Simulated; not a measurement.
# Run report: Sn15MoO32 (charge +1), single-point calculation (part 1 of 3)

- system: Sn15MoO32 (defect cell, 48 atoms in the cell, total charge +1)
- method: DFT PBE, scalar-relativistic, plane waves, PAW, spin-polarised

The structure derives from a Materials Project entry.

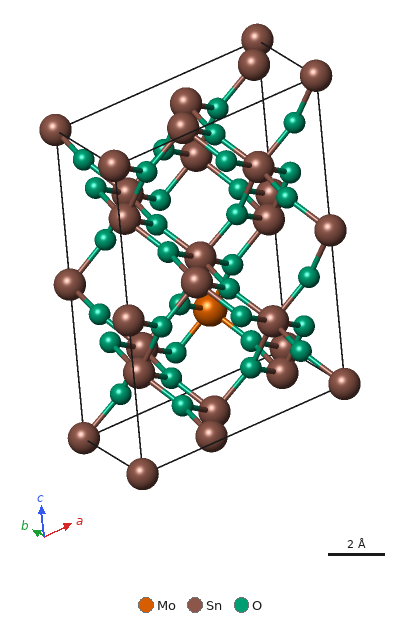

The structure as given in the input (ball-and-stick view of the cell of the calculation, seen slightly off an axis). An atom can appear more than once, as a periodic image. Near neighbours in the periodic cell (some may lie outside the picture): Mo has 6 O at 1.95 to 2.09 Å; Sn has 6 O at 2.04 to 2.17 Å; O has 3 Sn at 2.04 to 2.10 Å; O has 1 Mo at 1.95 to 2.09 Å and 2 Sn at 2.04 to 2.17 Å.

**Input**
```yaml
crystal:
  lattice:
    - [6.000206, -2.000069, -5.123679]
    - [-2.000069, 6.000206, -5.123679]
    - [8.000274, 8.000274, -1.0e-06]
  atoms:
    - { symbol: Mo, position: [0.6219135618, 0.8707956434, 0.2522597015], spin: 0.69 }
    - { symbol: Sn, position: [0.125417125, 0.3748220812, 0.2499697044] }
    - { symbol: Sn, position: [0.3733431863, 0.1220435368, 0.5004473317] }
    - { symbol: Sn, position: [0.8757908001, 0.625902738, 0.4990537397] }
    - { symbol: Sn, position: [0.1249251183, 0.3758259234, 0.7498701165] }
    - { symbol: Sn, position: [0.6245999115, 0.8757266121, 0.7497910935] }
    - { symbol: Sn, position: [0.8727404748, 0.6250025466, 0.0016710158] }
    - { symbol: Sn, position: [0.3769938706, 0.1264686314, -0.000504941] }
    - { symbol: Sn, position: [-0.000424362, 0.0029958981, 0.0013621032] }
    - { symbol: Sn, position: [0.4999446764, 0.50084804, -0.0003402194] }
    - { symbol: Sn, position: [0.7517835238, 0.2481919532, 0.2484510539] }
    - { symbol: Sn, position: [0.2502548831, 0.7504066618, 0.2494809828] }
    - { symbol: Sn, position: [0.4996245422, 0.4971598068, 0.5001892762] }
    - { symbol: Sn, position: [-0.0008269198, -0.0004654754, 0.5001921063] }
    - { symbol: Sn, position: [0.2478769915, 0.7495498979, 0.751793919] }
    - { symbol: Sn, position: [0.7505966095, 0.2508707982, 0.7492999936] }
    - { symbol: O, position: [0.206317878, 0.2007193166, 0.3960447259] }
    - { symbol: O, position: [0.7050075269, 0.7095850809, 0.3919462561], spin: 0.2 }
    - { symbol: O, position: [0.95347589, 0.4546192287, 0.6479443641] }
    - { symbol: O, position: [0.4536984837, 0.9527865198, 0.6470387009] }
    - { symbol: O, position: [0.7026117239, 0.7064648415, 0.8997474555] }
    - { symbol: O, position: [0.2040125603, 0.205004827, 0.8983841723] }
    - { symbol: O, position: [0.4618039628, 0.9545739536, 0.1492977444], spin: 0.2 }
    - { symbol: O, position: [0.951906239, 0.4559962928, 0.14984231] }
    - { symbol: O, position: [0.4280135316, 0.674098026, 0.3482410539], spin: 0.2 }
    - { symbol: O, position: [0.9214623191, 0.1702620795, 0.3513389956] }
    - { symbol: O, position: [0.1672393217, 0.9213078861, 0.6052451122] }
    - { symbol: O, position: [0.6730961394, 0.4219980975, 0.5982359086] }
    - { symbol: O, position: [0.9205027527, 0.1714652961, 0.8525978648] }
    - { symbol: O, position: [0.4194894902, 0.673176572, 0.8530215873] }
    - { symbol: O, position: [0.6711383849, 0.4191548384, 0.1015531638] }
    - { symbol: O, position: [0.1729637603, 0.9232467958, 0.1027432399] }
    - { symbol: O, position: [0.7844359697, 0.7967577608, 0.1109337449], spin: 0.2 }
    - { symbol: O, position: [0.2969520333, 0.2960382111, 0.1021922764] }
    - { symbol: O, position: [0.5458707263, 0.0317124209, 0.3498635627], spin: 0.2 }
    - { symbol: O, position: [0.0465960111, 0.546260793, 0.3516619336] }
    - { symbol: O, position: [0.295564508, 0.2958609193, 0.6010080681] }
    - { symbol: O, position: [0.7939407455, 0.7966427865, 0.600686896] }
    - { symbol: O, position: [0.0451336908, 0.5466876265, 0.852967542] }
    - { symbol: O, position: [0.5463652294, 0.0468228871, 0.8519015373] }
    - { symbol: O, position: [0.8260914336, 0.0748115338, 0.1503923589], spin: 0.05 }
    - { symbol: O, position: [0.330184115, 0.5787207333, 0.1488469699] }
    - { symbol: O, position: [0.576870818, 0.3233452254, 0.3964440743] }
    - { symbol: O, position: [0.0823092534, 0.8273481099, 0.3995924187] }
    - { symbol: O, position: [0.3286083775, 0.5803100862, 0.6467051401] }
    - { symbol: O, position: [0.8279244926, 0.0798760292, 0.6471842018] }
    - { symbol: O, position: [0.0742963091, 0.8280534019, 0.9034211068] }
    - { symbol: O, position: [0.5786916497, 0.3324315764, 0.895296019] }
magnetization:
  spin_polarized: true
total_charge: 1
basis:
  ecutwfc: 420
  fft_grid_basis: typed
kpoints:
  mp_grid: { grid: [2, 2, 1] }
hamiltonian:
  xc: pbe
  pseudopotentials: { kind: paw }
scf:
  occupations: { method: gaussian, width: 0.05 }
output:
  forces: true
  stress: false
  eigenvalues: true
  bader: true
  write_density: true
  volumetric_format: npy
  populations: true
```

Command:
```bash
dft run input.yaml --threads 4 --pin off --max-ram 10240MiB --backend cpu --events-out ev --progress --plain --runs-dir out
```

**What the program printed**
```
Engine: dft, aarch64-unknown-linux-gnu
Pseudopotentials: kind: paw
Pseudopotential: Mo, paw, valence charge 14, recommended cutoff 420 eV (normal), Mo.paw
Pseudopotential: Sn, paw, valence charge 14, recommended cutoff 420 eV (normal), Sn.paw
Pseudopotential: O, paw, valence charge 6, recommended cutoff 420 eV (normal), O.paw
Functional definition: PBE
  parameter kappa = 0.804
  parameter beta = 0.06672455060314922
  exchange = pbe_x(kappa = kappa, mu = beta*pi^2/3)
  correlation = pbe_c(beta = beta)
Crystal: 48 atoms, lattice volume = 655.876 Å³
Basis set: ecut = 420 eV, 12805 PW (Γ), exchange–correlation on 120×120×160 points (8 copies of the dense FFT grid, shifted against one another)
Bands: 257, of which v1, the nominal top of the filled ones, is band 208 counted from 1 (207 counted from 0)
Symmetry: 1 space group operations
Space group: P1 (ITA 1), of the structure as read, at distance tolerance 8.7e-5 Å
Magnetic group: BNS 1.1 (UNI 1), of the structure as read, at distance tolerance 8.7e-5 Å
k-points: 4
Non-local potential: Mo, projectors of the file, l = 0: 3, l = 1: 2, l = 2: 2, l = 3: 1
Non-local potential: Sn, projectors of the file, l = 0: 2, l = 1: 2, l = 2: 2, l = 3: 2
Non-local potential: O, projectors of the file, l = 0: 2, l = 1: 2, l = 2: 1
PAW form: soft (Blöchl's): semilocal exchange-correlation on the pseudo side does not see the compensation charge
PAW one-centre angular grid: Mo, 590 points (default); XC on 64 Gauss nodes
PAW one-centre angular grid: Sn, 590 points (default); XC on 64 Gauss nodes
PAW one-centre angular grid: O, 110 points (default); XC on 64 Gauss nodes
Initial density: superposition of atomic densities (chi_scale 0.1, normalization cell, long waves kept (reshape's long-wave potential 0.16 eV rms))
Starting moments: Σ|m| = 1.74 μB on 7 of 48 sites
Initial wavefunctions: pseudopotential atomic-orbital guess
Functional: x = pbe(κ = 0.804, μ = 0.2195149727645171), c = pbe(β = 0.06672455060314922)
SCF iter   1: F=—  HF=-113484.002741 eV  |F-HF|=—  |Δ(HF+E_count)|=         —  Δρ=4.54e-2 (↑4.54e-2 ↓4.31e-2)  dr2=5.33e1  dr2_m=2.55e-1  M=0.164 μB ∫|m|=0.260 μB  β_m=0.30  ethr=3.10e-3  ⟨swp⟩=5.0  Hψ=7436  notcnv=0  defer=96
Mixer restart at iter 1: flushing history
preconditioner: auto → Kerker (q_TF=auto, 2.528 Å⁻¹)  [metal: Δε(μ)=0.011 eV  Ē_g=19.373 eV  σ=0.050 eV  W_gap=0.12  n_scr=184 (ndim 8)  ℏωp=29.3 eV  f_vac=0.054  D(μ)=15.27/eV (n_scr^D=102)]
spin=Collinear: Kerker preconditioning applied to the charge; magnetization (m = ρ↑ − ρ↓) channel mixes plain (no charge-response kernel on spin).
SCF iter   2: F=—  HF=-113479.907911 eV  |F-HF|=—  |Δ(HF+E_count)|=    4.09e0  Δρ=2.95e-2 (↑2.95e-2 ↓2.86e-2)  dr2=2.46e1  dr2_m=1.21e-1  M=0.229 μB ∫|m|=0.290 μB  β_m=0.54  ethr=3.10e-3  ⟨swp⟩=2.9  Hψ=3283  notcnv=0  defer=326
SCF iter   3: F=—  HF=-113481.755111 eV  |F-HF|=—  |Δ(HF+E_count)|=    1.85e0  Δρ=9.92e-3 (↑9.60e-3 ↓9.92e-3)  dr2=3.35e0  dr2_m=4.85e-2  M=0.500 μB ∫|m|=0.551 μB  β_m=0.70  ethr=3.10e-3  ⟨swp⟩=3.0  Hψ=3794  notcnv=0  defer=326
SCF iter   4: F=—  HF=-113481.872314 eV  |F-HF|=—  |Δ(HF+E_count)|=   1.17e-1  Δρ=3.43e-3 (↑3.43e-3 ↓3.00e-3)  dr2=5.11e-1  dr2_m=4.50e-3  M=0.622 μB ∫|m|=0.714 μB  β_m=0.84  ethr=8.07e-4  ⟨swp⟩=3.0  Hψ=3598  notcnv=0  defer=349
SCF iter   5: F=—  HF=-113482.043207 eV  |F-HF|=—  |Δ(HF+E_count)|=   1.71e-1  Δρ=2.51e-3 (↑2.51e-3 ↓1.58e-3)  dr2=2.13e-1  dr2_m=4.93e-3  M=0.745 μB ∫|m|=0.848 μB  β_m=0.92  ethr=1.23e-4  ⟨swp⟩=2.0  Hψ=3836  notcnv=0  defer=350
SCF iter   6: F=—  HF=-113482.046112 eV  |F-HF|=—  |Δ(HF+E_count)|=   2.90e-3  Δρ=1.22e-3 (↑1.22e-3 ↓1.17e-3)  dr2=7.89e-2  dr2_m=1.26e-4  M=0.752 μB ∫|m|=0.867 μB  β_m=0.92  ethr=5.13e-5  ⟨swp⟩=2.4  Hψ=3765  notcnv=0  defer=350
SCF iter   7: F=—  HF=-113482.054482 eV  |F-HF|=—  |Δ(HF+E_count)|=   8.37e-3  Δρ=1.11e-3 (↑1.11e-3 ↓7.67e-4)  dr2=4.24e-2  dr2_m=8.36e-4  M=0.747 μB ∫|m|=0.865 μB  β_m=0.87  ethr=1.90e-5  ⟨swp⟩=2.0  Hψ=2800  notcnv=0  defer=350
SCF iter   8: F=—  HF=-113482.055998 eV  |F-HF|=—  |Δ(HF+E_count)|=   1.52e-3  Δρ=4.68e-4 (↑4.68e-4 ↓3.51e-4)  dr2=2.11e-2  dr2_m=1.03e-4  M=0.757 μB ∫|m|=0.873 μB  β_m=0.94  ethr=1.02e-5  ⟨swp⟩=2.0  Hψ=3699  notcnv=0  defer=350
SCF iter   9: F=—  HF=-113482.054679 eV  |F-HF|=—  |Δ(HF+E_count)|=   1.32e-3  Δρ=5.36e-4 (↑5.36e-4 ↓2.46e-4)  dr2=6.56e-3  dr2_m=4.25e-4  M=0.798 μB ∫|m|=0.913 μB  β_m=0.97  ethr=5.08e-6  ⟨swp⟩=2.0  Hψ=3731  notcnv=0  defer=350
SCF iter  10: F=—  HF=-113482.054938 eV  |F-HF|=—  |Δ(HF+E_count)|=   2.59e-4  Δρ=2.30e-4 (↑2.30e-4 ↓2.20e-4)  dr2=3.06e-3  dr2_m=1.08e-5  M=0.801 μB ∫|m|=0.918 μB  β_m=0.98  ethr=1.58e-6  ⟨swp⟩=2.0  Hψ=3717  notcnv=0  defer=350
SCF iter  11: F=—  HF=-113482.054845 eV  |F-HF|=—  |Δ(HF+E_count)|=   9.34e-5  Δρ=1.80e-4 (↑1.80e-4 ↓1.76e-4)  dr2=1.44e-3  dr2_m=4.45e-6  M=0.806 μB ∫|m|=0.924 μB  β_m=0.87  ethr=7.36e-7  ⟨swp⟩=2.0  Hψ=3214  notcnv=0  defer=350
SCF iter  12: F=—  HF=-113482.054670 eV  |F-HF|=—  |Δ(HF+E_count)|=   1.75e-4  Δρ=8.88e-5 (↑8.88e-5 ↓7.39e-5)  dr2=3.83e-4  dr2_m=4.68e-6  M=0.807 μB ∫|m|=0.925 μB  β_m=0.93  ethr=3.46e-7  ⟨swp⟩=2.0  Hψ=2692  notcnv=0  defer=350
SCF iter  13: F=—  HF=-113482.054678 eV  |F-HF|=—  |Δ(HF+E_count)|=   8.29e-6  Δρ=4.03e-5 (↑3.90e-5 ↓4.03e-5)  dr2=1.16e-4  dr2_m=6.73e-7  M=0.807 μB ∫|m|=0.926 μB  β_m=0.97  ethr=9.23e-8  ⟨swp⟩=2.0  Hψ=2689  notcnv=0  defer=350
SCF iter  14: F=—  HF=-113482.054694 eV  |F-HF|=—  |Δ(HF+E_count)|=   1.61e-5  Δρ=3.20e-5 (↑3.18e-5 ↓3.20e-5)  dr2=4.58e-5  dr2_m=5.58e-8  M=0.806 μB ∫|m|=0.924 μB  β_m=0.95  ethr=2.80e-8  ⟨swp⟩=2.0  Hψ=2778  notcnv=0  defer=350
SCF iter  15: F=—  HF=-113482.054693 eV  |F-HF|=—  |Δ(HF+E_count)|=   1.82e-6  Δρ=2.14e-5 (↑2.14e-5 ↓1.77e-5)  dr2=1.70e-5  dr2_m=2.11e-7  M=0.805 μB ∫|m|=0.924 μB  β_m=0.91  ethr=1.10e-8  ⟨swp⟩=2.0  Hψ=2752  notcnv=0  defer=350
SCF iter  16: F=—  HF=-113482.054693 eV  |F-HF|=—  |Δ(HF+E_count)|=   5.22e-7  Δρ=1.28e-5 (↑1.28e-5 ↓1.03e-5)  dr2=4.68e-6  dr2_m=1.97e-7  M=0.806 μB ∫|m|=0.924 μB  β_m=0.91  ethr=4.10e-9  ⟨swp⟩=2.0  Hψ=2752  notcnv=0  defer=350
SCF iter  17: F=—  HF=-113482.054693 eV  |F-HF|=—  |Δ(HF+E_count)|=   2.24e-7  Δρ=8.69e-6 (↑8.69e-6 ↓4.95e-6)  dr2=2.46e-6  dr2_m=1.22e-7  M=0.806 μB ∫|m|=0.925 μB  β_m=0.96  ethr=1.13e-9  ⟨swp⟩=2.0  Hψ=2632  notcnv=0  defer=350
SCF iter  18: F=—  HF=-113482.054693 eV  |F-HF|=—  |Δ(HF+E_count)|=   9.90e-8  Δρ=5.22e-6 (↑5.22e-6 ↓4.61e-6)  dr2=1.66e-6  dr2_m=9.77e-9  M=0.807 μB ∫|m|=0.925 μB  β_m=0.98  ethr=5.94e-10  ⟨swp⟩=2.0  Hψ=3704  notcnv=0  defer=350
SCF iter  19: F=—  HF=-113482.054693 eV  |F-HF|=—  |Δ(HF+E_count)|=   1.70e-7  Δρ=4.24e-6 (↑4.24e-6 ↓3.02e-6)  dr2=4.34e-7  dr2_m=1.85e-8  M=0.806 μB ∫|m|=0.925 μB  β_m=0.99  ethr=4.01e-10  ⟨swp⟩=2.0  Hψ=2538  notcnv=0  defer=350
SCF iter  20: F=—  HF=-113482.054693 eV  |F-HF|=—  |Δ(HF+E_count)|=   5.89e-9  Δρ=3.84e-6 (↑3.84e-6 ↓2.91e-6)  dr2=2.54e-7  dr2_m=1.33e-8  M=0.806 μB ∫|m|=0.925 μB  β_m=0.91  ethr=1.05e-10  ⟨swp⟩=2.0  Hψ=3702  notcnv=0  defer=350
SCF iter  21: F=—  HF=-113482.054693 eV  |F-HF|=—  |Δ(HF+E_count)|=   3.39e-8  Δρ=1.37e-6 (↑1.37e-6 ↓1.32e-6)  dr2=4.43e-8  dr2_m=7.46e-10  M=0.806 μB ∫|m|=0.924 μB  β_m=0.83  ethr=6.12e-11  ⟨swp⟩=2.0  Hψ=3718  notcnv=0  defer=350
SCF iter  22: F=—  HF=-113482.054693 eV  |F-HF|=—  |Δ(HF+E_count)|=   2.11e-9  Δρ=9.88e-7 (↑9.88e-7 ↓4.76e-7)  dr2=1.36e-8  dr2_m=1.34e-9  M=0.806 μB ∫|m|=0.924 μB  β_m=0.83  ethr=1.07e-11  ⟨swp⟩=2.0  Hψ=3710  notcnv=0  defer=350
SCF iter  23: F=—  HF=-113482.054693 eV  |F-HF|=—  |Δ(HF+E_count)|=   3.58e-9  Δρ=4.35e-7 (↑4.35e-7 ↓3.05e-7)  dr2=4.76e-9  dr2_m=1.61e-10  M=0.806 μB ∫|m|=0.924 μB  β_m=0.84  ethr=3.29e-12  ⟨swp⟩=2.0  Hψ=3716  notcnv=0  defer=350
SCF iter  24: F=-113482.054693 eV  HF=-113482.054693 eV  |F-HF|=1.50e-9  |Δ(HF+E_count)|=  8.29e-10  Δρ=2.14e-7 (↑2.14e-7 ↓1.81e-7)  dr2=2.22e-9  dr2_m=1.34e-11  M=0.806 μB ∫|m|=0.924 μB  ethr=1.15e-12  ⟨swp⟩=11.2  Hψ=10898  notcnv=0
SCF 1 converged in 24 iterations: F = -113482.054693 eV  dr2 = 2.22e-9
  greatest PAW one-centre occupation: 0.998 electrons in one spin orbital (limit 2), on the Mo atom at site 0 (counted from 0), in its partial waves of l = 0
```

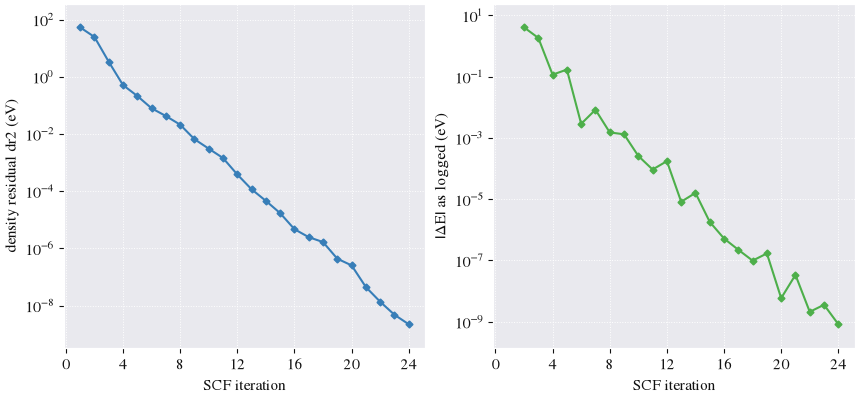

Convergence of the self-consistent field: density residual dr2 and size of the energy change against the SCF iteration. The residual falls at every step.

```
SCF converged after 24 iterations
Magnetization: 0.8061 μB (207.9031 up, 207.0969 down)
Absolute magnetization: 0.9233 μB (∫|ρ↑−ρ↓|, with the PAW one-centre terms)
Spin contamination: 0.0535 ħ² per cell (⟨S²⟩ above its minimum at these occupations)
```

Run time: the run behind this (48 atoms in its input) took 4 min of wall time on 4 threads of Arm Neoverse V1, with a peak memory of 3.5 GiB. The host was shared, so the time is rough. The program was a development build.
